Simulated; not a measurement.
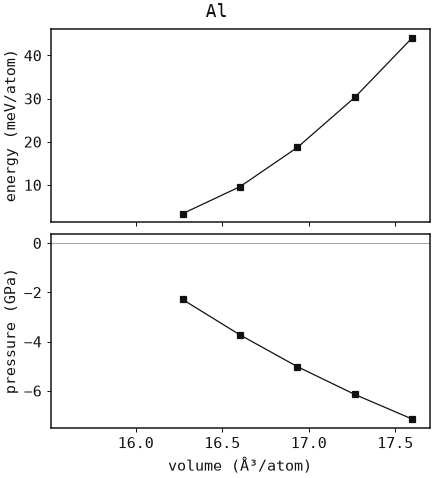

The picture above shows the energy and pressure against volume for Al, space group Fm-3m (No. 225).

Cell as given: a = 2.864 Å, b = 2.864 Å, c = 2.864 Å, α = 60.00°, β = 60.00°, γ = 60.00°; 1 atom.

How it was computed, with an electronic-structure code: plane-wave DFT, no spin polarisation; energies at scaled volumes of the given cell, shape and fractions fixed, counted from the fit's minimum, third-order Birch-Murnaghan fit. Level: SVWN5.

- k mesh: 11×11×11
- occupations: Fermi–Dirac
- smearing width: 0.05 eV
- potentials: built-in PAW
- wave cutoff: 420 eV
- density cutoff: 1680 eV

The points at volume 15.61 Å³/atom and 15.94 Å³/atom are left out of the plot. What values does the calculation give there?

```csv
volume (Å³/atom),energy (meV/atom),pressure (GPa)
15.61,0.74,1.15
15.94,0.27,-0.67
```

Timing: a run of the SVWN5 equation of state behind this needed 2.2 s of wall time on 2 threads of Arm Neoverse V2. The host was shared, so the time is rough. The program was a development build.
